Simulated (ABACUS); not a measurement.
## CdSe: 7 runs along one coordinate

System: CdSe (F-43m, 2 atoms in the cell).
Method: Kohn-Sham DFT of a periodic cell, PBEsol, PseudoDojo NC SR 0.4.1 PBEsol standard, no spin polarisation (ABACUS 3.10.1).

The 7 runs differ only in the geometry, by an even scaling of the cell at fixed fractional positions. The structure derives from a Materials Project entry.

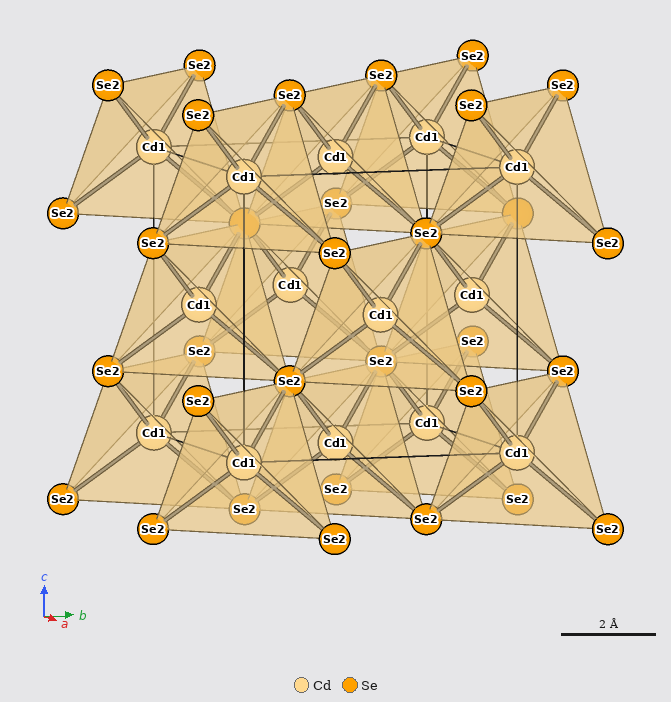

Figure 1. The structure of run 4 (polyhedral view of the cell 4 times as large as that of the calculation, set on its symmetry axes, seen slightly off an axis; polyhedra are completed across the faces of the cell; atoms are numbered from 1 in the order of the input). An atom can appear more than once, as a periodic image.

## Input file of run 4
```
INPUT_PARAMETERS
suffix              CdSe
calculation         scf
basis_type          pw
pseudo_dir          ./
symmetry            1
dft_functional      pbesol
ecutwfc             103
pseudo_rcut         7
nspin               1
nbands              22
ks_solver           dav
smearing_method     fd
smearing_sigma      0.00367493
scf_thr             1e-08
scf_nmax            100
mixing_type         broyden
mixing_beta         0.7
cal_force           1
cal_stress          1
kpar                4
```

## File STRU of run 4
```
ATOMIC_SPECIES
Cd 112.4140 Cd.upf
Se 78.9710 Se.upf

LATTICE_CONSTANT
1.8897261246

LATTICE_VECTORS
0.0000000000 3.0702711986 3.0702711986
3.0702711986 0.0000000000 3.0702711986
3.0702711986 3.0702711986 0.0000000000

ATOMIC_POSITIONS
Direct

Cd
0.0
1
0.0000000000 0.0000000000 0.0000000000 1 1 1

Se
0.0
1
0.2500000000 0.2500000000 0.2500000000 1 1 1
```

## File KPT of run 4
```
K_POINTS
0
Gamma
8 8 8 0 0 0
```

Command:
```bash
OMP_NUM_THREADS=1 mpirun -np 4 abacus > log
```

Run 2 differs from it as follows:
```diff
-0.0000000000 3.0702711986 3.0702711986
-3.0702711986 0.0000000000 3.0702711986
-3.0702711986 3.0702711986 0.0000000000
+0.0000000000 3.0287759606 3.0287759606
+3.0287759606 0.0000000000 3.0287759606
+3.0287759606 3.0287759606 0.0000000000
```

## Results, with one run withheld

| run | volume per atom (Å³) | free energy per atom, from the lowest run given (meV) | pressure (GPa) | gap on the mesh (eV) |
| --- | --- | --- | --- | --- |
| 1 | 27.206 | 5.16 | 1.89 | 0.55 |
| 2 | 27.784 | ? | ? | ? |
| 3 | 28.363 | 0.00 | −0.43 | 0.46 |
| 4 | 28.942 | 3.22 | −1.39 | 0.43 |
| 5 | 29.521 | 9.73 | −2.25 | 0.39 |
| 6 | 30.100 | 19.17 | −3.02 | 0.35 |
| 7 | 30.679 | 31.22 | −3.70 | 0.31 |

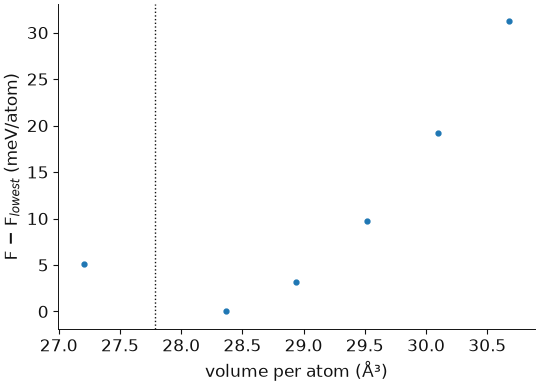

Figure 2. Free energy per atom of the runs given; the dotted line marks run 2.

Estimate the energy of run 2 from the others.

A cubic polynomial in V^(−2/3) (the Birch–Murnaghan form), fitted to the 6 runs given, misses them by under 0.01 meV per atom. With x = V^(−2/3) − 0.10571 Å⁻², it reads F = 4.6382 − 4127.3 x + 8.604e+05 x² + 3.0382e+06 x³ (meV per atom). At run 2 it gives 0.50 meV per atom, and the run itself gives 0.49. The slope of the fit gives a pressure −dF/dV of 0.69 GPa there, and the run prints 0.66 GPa. The fit has its minimum at 28.144 Å³ per atom, where V d²F/dV² gives 52.1 GPa: the bulk modulus at this level, since symmetry fixes the shape and the positions. The gap on the mesh goes, without turning, from 0.55 eV in run 1 to 0.31 eV in run 7; run 2 has 0.50 eV. These are gaps of this functional on this mesh, which can miss the band edges; they aren't the measured gap.

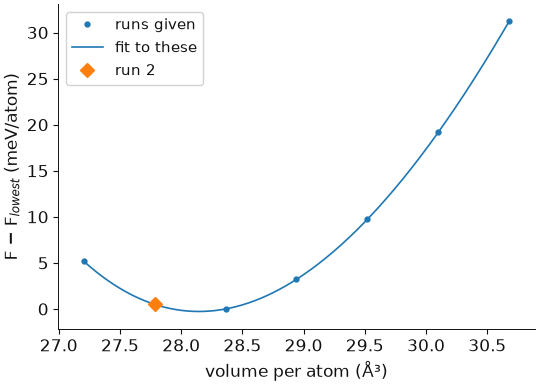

Figure 3. The fit and the withheld run.

## Some lines of the output (run 2)
```
[...]
                             Volume (A^3) = 55.5688
 E_Fermi        0.5780351104         7.8645711460
 E_Fermi        0.5991173307         8.1514094677
 E_Fermi        0.5956684897         8.1044855787
 E_Fermi        0.5952990972         8.0994597361
 E_Fermi        0.5959443406         8.1082387227
 E_Fermi        0.5960902703         8.1102241981
 E_Fermi        0.5960951810         8.1102910113
 E_KS(sigma->0) -592.7177717664      -8064.3390018861
 E_Fermi        0.5961160090         8.1105743910
 final etot is -8064.3390192 eV
 EFERMI = 8.110574391 eV
 TOTAL-PRESSURE: 6.631419 KBAR
 !FINAL_ETOT_IS -8064.3390191525140835 eV
```

Time and hardware: 7 timed runs behind this (PBEsol equation of state; inputs of 2 atoms) took 21 to 24 s of wall time each (median 21 s), on 4 MPI ranks of Intel Xeon Platinum 8488C (Sapphire Rapids). The hosts were shared with other jobs, which can slow a run.
